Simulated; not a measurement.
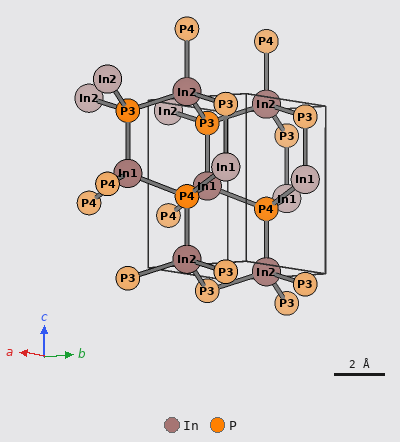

The input geometry of run A (ball-and-stick view of the cell of the calculation, repeated 2 × 1 × 1, seen at an oblique angle; neighbours outside the cell are drawn fainter; atoms are numbered from 1 in the order of the input). An atom can appear more than once, as a periodic image.

# What a change does: geometry relaxation on InP

System: InP (P6₃mc, 4 atoms in the cell).
Method of run A: DFT, LDA, plane waves, PAW, no spin polarisation.

The structure derives from a Materials Project entry. Text and figures count atoms from 1; the logs count them from 0 in places.

## The input, run A
```yaml
crystal:
  lattice:
    - [4.2082761696, 0.0, 0.0]
    - [-2.1041380848, 3.644474069, 0.0]
    - [0.0, 0.0, 6.8991626025]
  atoms:
    - { symbol: In, position: [0.6666666667, 0.3333333333, 0.500071798] }
    - { symbol: In, position: [0.3333333333, 0.6666666667, 7.1798e-05] }
    - { symbol: P, position: [0.6666666667, 0.3333333333, 0.874929202] }
    - { symbol: P, position: [0.3333333333, 0.6666666667, 0.374929202] }
kpoints:
  mp_grid: { grid: [12, 12, 6] }
hamiltonian:
  xc: lda
scf:
  occupations: { method: gaussian, width: 0.02 }
output:
  forces: true
  eigenvalues: true
  stress: true
relax:
  adjacent_minimum: "off"
  f_tol: 0.005
  max_steps: 80
  cell: { stress_tol: 0.05 }
```

Launched with:
```bash
dft run input.yaml --threads 4 --pin off --max-ram 10240MiB --backend cpu --events-out ev --progress --plain --runs-dir out
```

Hardware: 4 threads of AMD EPYC (Zen 5), 16 GiB of memory available, shared host.

## Output, shortened to warnings, some set-up lines, iterations and results (run A)
```
Basis set: ecut = 420 eV, 2057 PW (Γ)
Symmetry: 12 space group operations
k-points: 76 of 864 (time reversal used)
Initial density: superposition of atomic densities (neutral atoms: chi_scale 0, normalization atom), corrected by the library's trained network
[...]
SCF iter   1: F=—  HF=-12367.014416 eV  |F-HF|=—  |Δ(HF+E_count)|=         —  Δρ=8.20e-3  dr2=7.63e-2  ethr=1.77e-3  ⟨swp⟩=7.4  Hψ=9038  notcnv=0
SCF iter   2: F=—  HF=-12366.992504 eV  |F-HF|=—  |Δ(HF+E_count)|=   2.19e-2  Δρ=3.52e-3  dr2=1.32e-2  ethr=2.12e-4  ⟨swp⟩=2.1  Hψ=2868  notcnv=0
SCF iter   3: F=—  HF=-12366.988685 eV  |F-HF|=—  |Δ(HF+E_count)|=   3.82e-3  Δρ=6.24e-4  dr2=4.28e-4  ethr=3.66e-5  ⟨swp⟩=4.0  Hψ=3601  notcnv=0
SCF iter   4: F=—  HF=-12366.988666 eV  |F-HF|=—  |Δ(HF+E_count)|=   1.93e-5  Δρ=1.34e-4  dr2=2.85e-5  ethr=1.19e-6  ⟨swp⟩=2.8  Hψ=2836  notcnv=0
SCF iter   5: F=—  HF=-12366.988659 eV  |F-HF|=—  |Δ(HF+E_count)|=   6.71e-6  Δρ=4.78e-5  dr2=3.53e-6  ethr=7.90e-8  ⟨swp⟩=2.0  Hψ=2815  notcnv=0
[... 27 lines ...]
SCF iter   3: F=—  HF=-12367.084039 eV  |F-HF|=—  |Δ(HF+E_count)|=   1.37e-7  Δρ=7.88e-6  dr2=1.16e-8  ethr=5.32e-10  ⟨swp⟩=2.3  Hψ=3004  notcnv=0
SCF iter   4: F=—  HF=-12367.084039 eV  |F-HF|=—  |Δ(HF+E_count)|=   5.26e-9  Δρ=3.75e-7  dr2=1.85e-10  ethr=3.23e-11  ⟨swp⟩=1.4  Hψ=1809  notcnv=0
SCF iter   5: F=-12367.084039 eV  HF=-12367.084039 eV  |F-HF|=1.27e-11  |Δ(HF+E_count)|=  8.73e-11  Δρ=1.54e-7  dr2=3.76e-11  ethr=1.00e-12  ⟨swp⟩=6.6  Hψ=7833  notcnv=0
SCF 5 converged in 5 iterations: F = -12367.084039 eV  dr2 = 3.76e-11
relax step   5: F+E_penalty+E_count = -12367.08403918 eV  Δ(F+E_penalty+E_count) = +1.296e-3 eV  max|allowed force component| = 2.596e-4 eV/Å  Δτ_max = 0.0000 Å  P = -0.013 …
basis re-selected at this cell: Δ(F+E_penalty+E_count) = +1.296e-3 eV, ΔP = -0.006 GPa vs the last step (what re-selecting the basis moved, of the pressure what is left beyond the Pulay correction that the steps carried, after the strain that the cell walked since its last selection, with what the …
SCF converged after 5 iterations
Free energy (F): -12367.084039 eV
Harris-Foulkes:  -12367.084039 eV  (|F-HF|=1.27e-11)
Internal energy: -12367.084039 eV  (E = F + TS)
E sigma→0 (E₀):  -12367.084039 eV
Fermi energy:    7.341190 eV
--- Per-component energies (eV) ---
  E_band       = -107.255576
  E_kinetic    = 629.980933
  E_local      = -2788.701407  (includes V_loc(G=0)·N_el)
  E_nonlocal   = 811.573306
  E_hartree    = 1094.926834
  E_xc         = -549.192989
  E_vxc        = -323.765992  (∫ρ·V_xc dr)
  E_paw        = -9112.829164  (= ΣΔE_a)
  E_vpaw       = -626.195924  (= ΣTr[D̂ρ^β])
  E_aug_tail   = 0.000058  (compensation charges beyond the density's cutoff)
  E_ewald      = -2453.645386
  E_core_change = 0.803776  (= ΣΔE_core)
  E_smearing   = -0.000000  (= −TS)
  E_closure    = 0.000000  (closes the sum)
  Σ components = -12367.084039   (vs F -12367.084039, Δ=0.00e0)
--- Forces (eV/Å), atoms counted from 1 ---
  atom   1  In     0.00000000     0.00000000     0.00025933
  atom   2  In    -0.00000000    -0.00000000     0.00025933
  atom   3  P     -0.00000000     0.00000000    -0.00025993
  atom   4  P     -0.00000000    -0.00000000    -0.00025993
  max |Σ_I F_I| component: 1.20e-6 eV/Å
--- Stress (GPa, compression-positive) ---
       -0.015605       0.000000       0.000000
       -0.000000      -0.015605       0.000000
        0.000000       0.000000      -0.007753
  P = ⅓ Tr σ = -0.0130 GPa (-0.130 kbar)
--- Relaxed structure (4 steps of the walk, 4 accepted, 1 SCFs on fresh bases) ---
  F+E_penalty+E_count = -12367.08403918 eV   max|allowed force component| = 2.596e-4 eV/Å   (the final SCF, on the basis selected at the relaxed cell)
  cell:  # Å, volume = 98.8728 Å³
    - [4.111332571802484, -9.13899178702117e-34, 0.0]
    - [-2.055666285901242, 3.560518450587361, -1.9786497631344196e-34]
    - [2.2474068176835333e-33, 3.7456780294725547e-34, 6.754313107459125]
  atoms:
    - { symbol: In, position: [0.6666666666666666, 0.33333333333333326, 0.5003164620655693] }
[...]
```

The input of run B differs as follows (lines with − go, lines with + come):
```diff
+basis:
+  ecutwfc: 420
-  xc: lda
+  xc: pbe
```

How does run B compare with run A?

The total energies belong to different methods, so their difference says nothing on which is more stable or more accurate. The gap on the mesh goes from 0.64 to 0.50 eV. The volume per atom goes from 24.72 to 26.45 Å³. The functional changes from LDA to PBE. The SCF takes 17 iterations over all geometry steps against 27. On the same kind of shared host run B took about 0.65 times as long.

## Output, shortened to warnings, some set-up lines, iterations and results (run B)
```
Basis set: ecut = 420 eV, 2057 PW (Γ), exchange–correlation on 60×60×96 points (8 copies of the dense FFT grid, shifted against one another)
Symmetry: 12 space group operations
k-points: 76 of 864 (time reversal used)
Initial density: superposition of atomic densities (neutral atoms: chi_scale 0, normalization atom), corrected by the library's trained network
[...]
SCF iter   1: F=—  HF=-12708.001503 eV  |F-HF|=—  |Δ(HF+E_count)|=         —  Δρ=1.84e-3  dr2=7.79e-3  ethr=1.77e-3  ⟨swp⟩=7.3  Hψ=9085  notcnv=0
SCF iter   2: F=—  HF=-12707.995338 eV  |F-HF|=—  |Δ(HF+E_count)|=   6.17e-3  Δρ=9.21e-4  dr2=1.14e-3  ethr=2.16e-5  ⟨swp⟩=2.5  Hψ=3995  notcnv=0
SCF iter   3: F=—  HF=-12707.995195 eV  |F-HF|=—  |Δ(HF+E_count)|=   1.43e-4  Δρ=2.95e-4  dr2=1.77e-4  ethr=3.17e-6  ⟨swp⟩=3.0  Hψ=3104  notcnv=0
SCF iter   4: F=—  HF=-12707.995263 eV  |F-HF|=—  |Δ(HF+E_count)|=   6.81e-5  Δρ=1.36e-4  dr2=2.77e-5  ethr=4.91e-7  ⟨swp⟩=2.0  Hψ=2118  notcnv=0
SCF iter   5: F=—  HF=-12707.995290 eV  |F-HF|=—  |Δ(HF+E_count)|=   2.61e-5  Δρ=2.58e-5  dr2=8.42e-7  ethr=7.69e-8  ⟨swp⟩=3.0  Hψ=3373  notcnv=0
[... 13 lines ...]
SCF iter   5: F=—  HF=-12707.995310 eV  |F-HF|=—  |Δ(HF+E_count)|=  2.38e-10  Δρ=9.01e-7  dr2=4.48e-10  ethr=2.64e-12  ⟨swp⟩=1.1  Hψ=1676  notcnv=0
SCF iter   6: F=—  HF=-12707.995310 eV  |F-HF|=—  |Δ(HF+E_count)|=  1.75e-10  Δρ=4.85e-7  dr2=1.18e-10  ethr=1.24e-12  ⟨swp⟩=2.6  Hψ=2568  notcnv=0
SCF iter   7: F=-12707.995310 eV  HF=-12707.995310 eV  |F-HF|=2.18e-11  |Δ(HF+E_count)|=  5.46e-11  Δρ=1.95e-7  dr2=1.92e-11  ethr=1.00e-12  ⟨swp⟩=5.0  Hψ=8036  notcnv=0
SCF 3 converged in 7 iterations: F = -12707.995310 eV  dr2 = 1.92e-11
relax step   3: F+E_penalty+E_count = -12707.99531032 eV  Δ(F+E_penalty+E_count) = -1.817e-6 eV  max|allowed force component| = 1.401e-3 eV/Å  Δτ_max = 0.0000 Å  P = +0.000 …
basis re-selected at this cell: Δ(F+E_penalty+E_count) = -1.817e-6 eV, ΔP = -0.000 GPa vs the last step (what re-selecting the basis moved, of the pressure what is left beyond the Pulay correction that the steps carried, after the strain that the cell walked since its last selection, with what the …
SCF converged after 7 iterations
Free energy (F): -12707.995310 eV
Harris-Foulkes:  -12707.995310 eV  (|F-HF|=2.18e-11)
Internal energy: -12707.995310 eV  (E = F + TS)
E sigma→0 (E₀):  -12707.995310 eV
Fermi energy:    6.674409 eV
--- Per-component energies (eV) ---
  E_band       = -122.300850
  E_kinetic    = 624.482381
  E_local      = -2861.178847  (includes V_loc(G=0)·N_el)
  E_nonlocal   = 802.629207
  E_hartree    = 1127.267215
  E_xc         = -551.995977
  E_vxc        = -318.127140  (∫ρ·V_xc dr)
  E_paw        = -9450.355027  (= ΣΔE_a)
  E_vpaw       = -624.641174  (= ΣTr[D̂ρ^β])
  E_aug_tail   = 0.000057  (compensation charges beyond the density's cutoff)
  E_ewald      = -2398.844319
  E_smearing   = -0.000000  (= −TS)
  E_closure    = 0.000000  (closes the sum)
  Σ components = -12707.995310   (vs F -12707.995310, Δ=0.00e0)
--- Forces (eV/Å), atoms counted from 1 ---
  atom   1  In    -0.00000000     0.00000000    -0.00140133
  atom   2  In     0.00000000    -0.00000000    -0.00140133
  atom   3  P     -0.00000000     0.00000000     0.00140131
  atom   4  P      0.00000000    -0.00000000     0.00140131
  max |Σ_I F_I| component: 4.35e-8 eV/Å
--- Stress (GPa, compression-positive) ---
        0.008807       0.000000       0.000000
        0.000000       0.008807      -0.000000
        0.000000      -0.000000      -0.017003
  P = ⅓ Tr σ = 0.0002 GPa (0.002 kbar)
--- Relaxed structure (2 steps of the walk, 2 accepted, 1 SCFs on fresh bases) ---
  F+E_penalty+E_count = -12707.99531032 eV   max|allowed force component| = 1.401e-3 eV/Å   (the final SCF, on the basis selected at the relaxed cell)
  cell:  # Å, volume = 105.8018 Å³
    - [4.206275631075786, 0.0, 2.855934933444116e-35]
    - [-2.103137815537893, 3.642741551831052, -1.427967466722058e-35]
    - [7.023146305261042e-35, -9.364195073681387e-35, 6.905050050990485]
  atoms:
    - { symbol: In, position: [0.6666666666666666, 0.3333333333333333, 0.5001684391326989] }
[...]
```

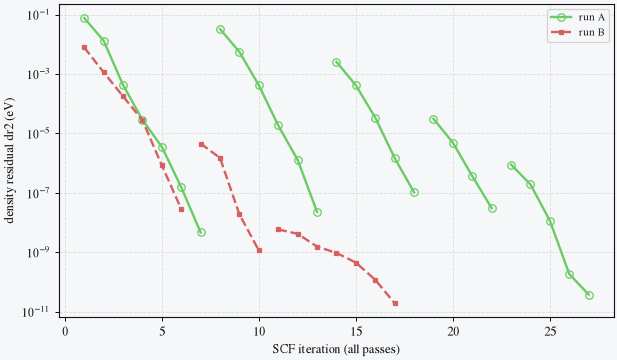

Convergence of the two runs: density residual dr2 against the SCF iteration. A break in a curve parts two SCF passes. Run A takes 27 iterations in all, and run B takes 17.

## The two runs side by side

```tsv
quantity	run A	run B
outcome	converged	converged
free energy per atom (eV)	−3091.7710	−3176.9988
gap on the mesh (eV)	0.64	0.50
pressure (GPa)	−0.01	0.00
volume per atom (Å³)	24.72	26.45
largest force (eV/Å)	0.000	0.001
SCF iterations	27	17
irreducible k-points	76	76
wall time (shared host)	7 s	4.5 s
```
